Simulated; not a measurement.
# Calculations on SnO₂

### A change

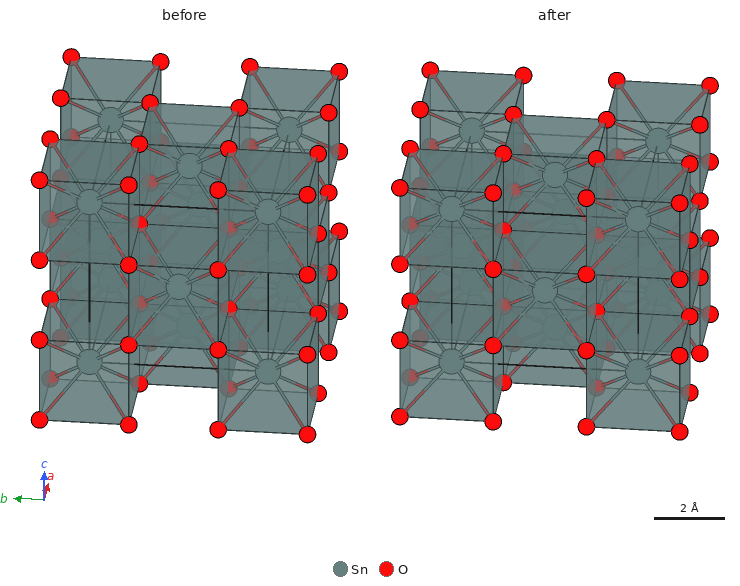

Left: a symmetric starting cell of SnO$_{2}$. Right: the same structure after one change, at the same scale. A polyhedral model of the conventional cell (4 times the calculation's cell), seen from a free direction. Lengths and directions refer to the drawn axes.

The calculation used DFT PBE, scalar-relativistic, plane waves, PAW. Settings: plane-wave cutoff 420 eV; k-point mesh 12 × 12 × 12; occupations gaussian; smearing width 0.1 eV; no spin polarisation.

What was changed?

The cell is strained by +4.4 % along b and −4.6 % across it (volume −5.0 %), the atoms keeping their fractional coordinates. No relaxation follows. The starting cell wasn't computed here and needn't be at equilibrium, so the pressure needn't be due to the change alone.

What does the change do?

The pressure is 10.9 GPa (not all of it need come from the change, since the unchanged cell can be under pressure at this level too). The principal stresses (compression positive) are −16.8 GPa along b and 24.8 GPa across it. All forces vanish by symmetry. Among the bonded contacts that change: O–Sn 2.229 → 2.196 Å. The space group (tolerance 0.01 Å) goes from Fm-3m (No. 225) to I4/mmm (No. 139).

### A change

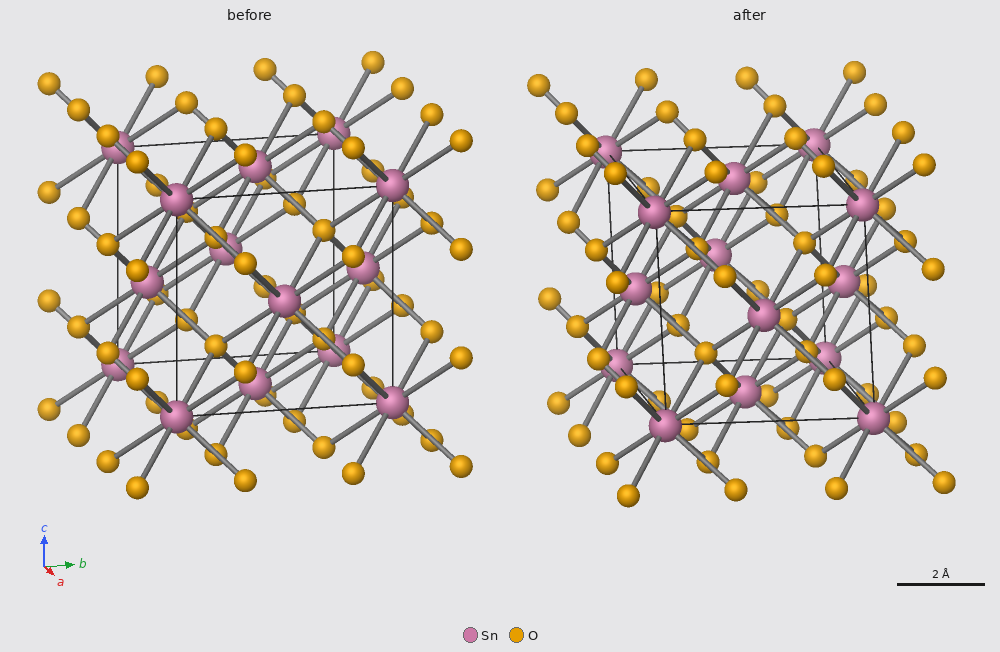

Left: a symmetric starting cell of SnO2. Right: the same structure after one change, at the same scale. Style: ball-and-stick. Shown: the conventional cell (4 times the calculation's cell), slightly off an axis. Lengths and directions refer to the drawn axes.

The calculation used DFT PBE, scalar-relativistic, plane waves, PAW. Settings: plane-wave cutoff 420 eV; k-point mesh 12 × 12 × 12; occupations gaussian; smearing width 0.1 eV; no spin polarisation.

### Which change leads from the left to the right?

The cell is strained by −10.4 % along [1 1 1] and +1.6 % across it (volume −7.6 %) and atoms are displaced by up to 0.08 Å (root mean square over those that move 0.05 Å) relative to the cell: Sn 0.04 Å along [−1 −1 −1]. No relaxation follows. The starting cell wasn't computed here and needn't be at equilibrium, so the pressure needn't be due to the change alone.

### And its effect?

Near-neighbour distances before and after: O–Sn 2.229 → 1.880 to 2.273 Å. The space group (tolerance 0.01 Å) goes from Fm-3m (No. 225) to R3m (No. 160). The pressure is 27.9 GPa (not all of it need come from the change, since the unchanged cell can be under pressure at this level too). The principal stresses (compression positive) are 52.2 GPa along [1 1 1] and 15.8 GPa across it. The largest force is 4 eV/Å, on an O atom. The forces point straight back along the displacements (cosine −1.00).

### Distortion

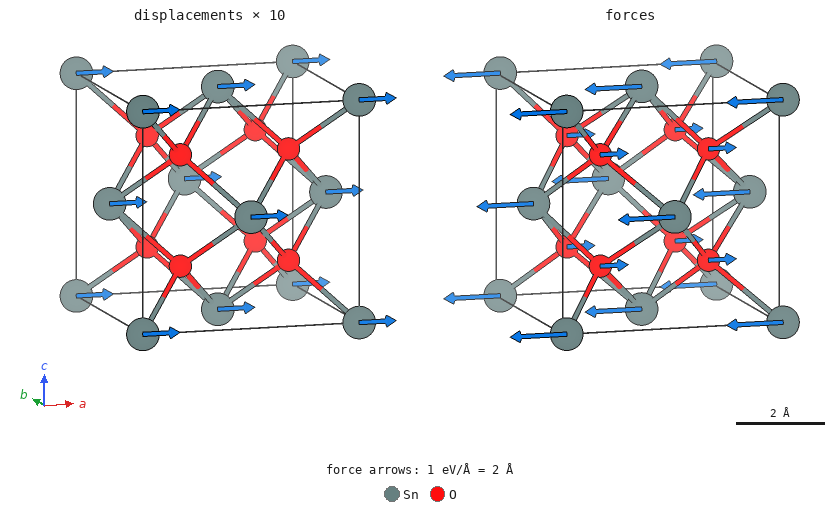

Left: a symmetric starting cell of SnO₂, with blue arrows for the displacements applied to it. Right: the displaced structure with the computed forces. Style: ball-and-stick. Shown: the conventional cell (4 times the calculation's cell), slightly off an axis. Lengths and directions refer to the drawn axes.

Computed with DFT PBE, scalar-relativistic, plane waves, PAW. Set-up: plane-wave cutoff 420 eV; k-point mesh 12 × 12 × 12; occupations gaussian; smearing width 0.1 eV; no spin polarisation.

Where do the forces point?

Answer. A single atom, Sn, is moved by 0.09 Å along +a. No relaxation follows. The starting cell wasn't computed here and needn't be at equilibrium, so the pressure needn't be due to the change alone. The pressure is 0.2 GPa (not all of it need come from the change, since the unchanged cell can be under pressure at this level too). The largest force is 0.68 eV/Å, on the Sn atom, along −a. The forces mostly point back along the displacements (cosine −0.82). Some distances before and after: O–Sn 2.229 → 2.179 to 2.282 Å. The space group (tolerance 0.01 Å) goes from Fm-3m (No. 225) to I4mm (No. 107).

Cost: 3 timed runs behind this (PBE single point; inputs of 3 atoms) needed 5.3 to 9.7 s of wall time each, on one thread (processor not recorded). Launch command: `dft run input.yaml --threads 1 --pin off --max-ram 1331MiB --backend cpu --events-out ev --progress --plain --runs-dir out`. The program was a development build.
